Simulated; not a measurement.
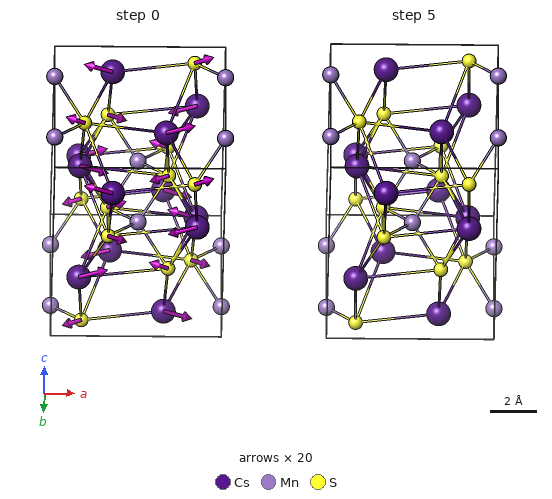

The structure of a crystal of Cs$_{2}$MnS$_{2}$ (set up in Ibam) before (left) and after (right) a relaxation, at one scale. The purple arrows give the displacements (the part carried along by the change of the cell is left out), magnified 20 times.

The picture is a ball-and-stick view of the conventional cell (2 times the calculation's cell), seen from a free direction. Lengths and directions refer to the drawn axes.

Case: ferromagnetic.

Level of theory: DFT PBE, scalar-relativistic, plane waves, PAW. Set-up: plane-wave cutoff 420 eV; k-point mesh 6 × 6 × 6; occupations gaussian; smearing width 0.02 eV; collinear spin; cell and atoms relaxed; force threshold 0.01 eV/Å; at most 60 steps.

Summarise the run.

The run was cut off at its time limit before it had confirmed the relaxation, so the last structure need not be the relaxed one. The largest moves relative to the cell, 0.072 Å, are those of Cs atoms. By element the largest moves are Cs 0.072 Å, S 0.050 Å. Mn stays in place. The volume changes by +1.3 %, with a 7.589 → 7.443 Å (−1.9 %), b 13.781 → 13.992 Å (+1.5 %), c 6.414 → 6.527 Å (+1.8 %). Near-neighbour distances that change, for instance: Cs–S 4.024 → 3.844 Å, Cs–S 3.508 → 3.614 Å, Cs–S 3.716 → 3.755 Å, Cs–S 3.525 → 3.562 Å. Bond angles that change, for instance: S–Mn–S 113.8° → 117.0°, S–Mn–S 99.2° → 96.6°, S–Cs–S 157.1° → 159.7°. The space group stays Ibam (No. 72). After 5 geometry steps the energy has fallen by 53.4 meV per cell of the calculation. The largest force component goes from 0.21 to 0.0018 eV/Å. The pressure goes from −0.11 to 0.00 GPa.

Timing: the PBE cell relaxation behind this (10 atoms in its input) was stopped at its time limit after 9.4 min of wall time on 2 threads of Arm Neoverse V1, with a peak memory of 1.6 GiB. Launch command: `dft run input.yaml --threads 2 --pin off --max-ram 5120MiB --backend cpu --events-out ev --progress --plain --runs-dir out`. The host was shared with other jobs. The program was a development build.
